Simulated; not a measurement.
Consider P₂W.

The calculation's input:

```
crystal:
  lattice:
    - [4.25, -1.584, 0.0]
    - [4.25, 1.584, 0.0]
    - [-3.6613405039, 0.0, 6.5065921737]
  atoms:
    - { symbol: P, position: [0.138, 0.138, 0.0241] }
    - { symbol: P, position: [0.862, 0.862, 0.9759] }
    - { symbol: P, position: [0.5988, 0.5988, 0.3968] }
    - { symbol: P, position: [0.4012, 0.4012, 0.6032] }
    - { symbol: W, position: [0.8418, 0.8418, 0.2935] }
    - { symbol: W, position: [0.1582, 0.1582, 0.7065] }
basis:
  ecutwfc: 420
kpoints:
  mp_grid: { grid: [12, 12, 6] }
hamiltonian:
  xc: pbesol
scf:
  occupations: { method: gaussian, width: 0.1 }
output:
  forces: true
  stress: true
  eigenvalues: true
  write_density: true
  write_potential: true
  elf: true
  volumetric_format: npy
relax:
  adjacent_minimum: "off"
  f_tol: 0.005
  max_steps: 80
  cell: { stress_tol: 0.05 }
```

Command:

```sh
dft run input.yaml --threads 4 --pin off --max-ram 10240MiB --backend cpu --events-out ev --progress --plain --runs-dir out
```

Below, planes, directions and counts refer to the conventional cell (a = 8.46 Å, b = 3.15 Å, c = 7.45 Å, α = 90.00°, β = 119.23°, γ = 90.00°).

The fields are those of the run's last geometry, not of the input's.

Space group C2/m.

The calculation used DFT PBEsol, scalar-relativistic, plane waves, PAW.

Q: Predict the valence pseudo-density and electron localisation function between the atoms.

A: P–W (2.45 Å): the density is about 0.6 e/Å³ at the midpoint; the ELF peaks at about 0.90 in the valence shell of P, 0.7 Å from its nucleus, and is about 0.50 at the midpoint.

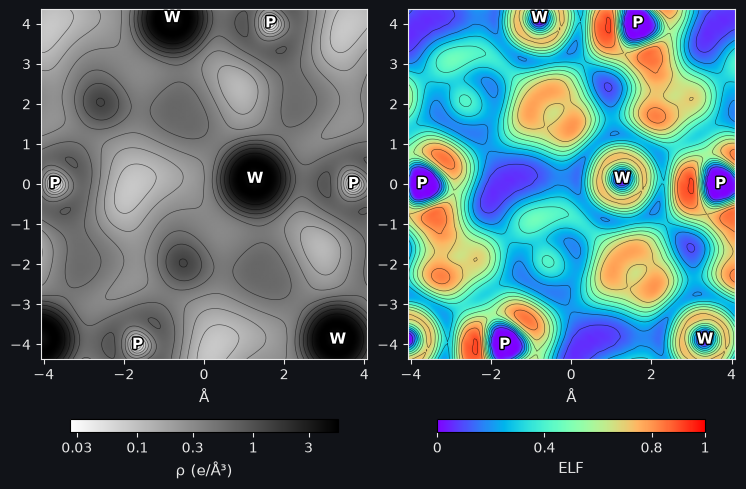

Computed valence pseudo-density and electron localisation function on the (11̄0) plane of the conventional cell, in this order. Atoms just off the plane (P, 0.8 Å away and W, 0.9 Å away) can leave unmarked features too.

Time and hardware: a run of the PBEsol cell relaxation behind this (6 atoms in its input) needed 39 s of wall time on 4 threads of Intel Xeon 6975P-C (Granite Rapids), with a peak memory of 0.83 GiB. The host was shared, so the time is rough. The program was a development build.
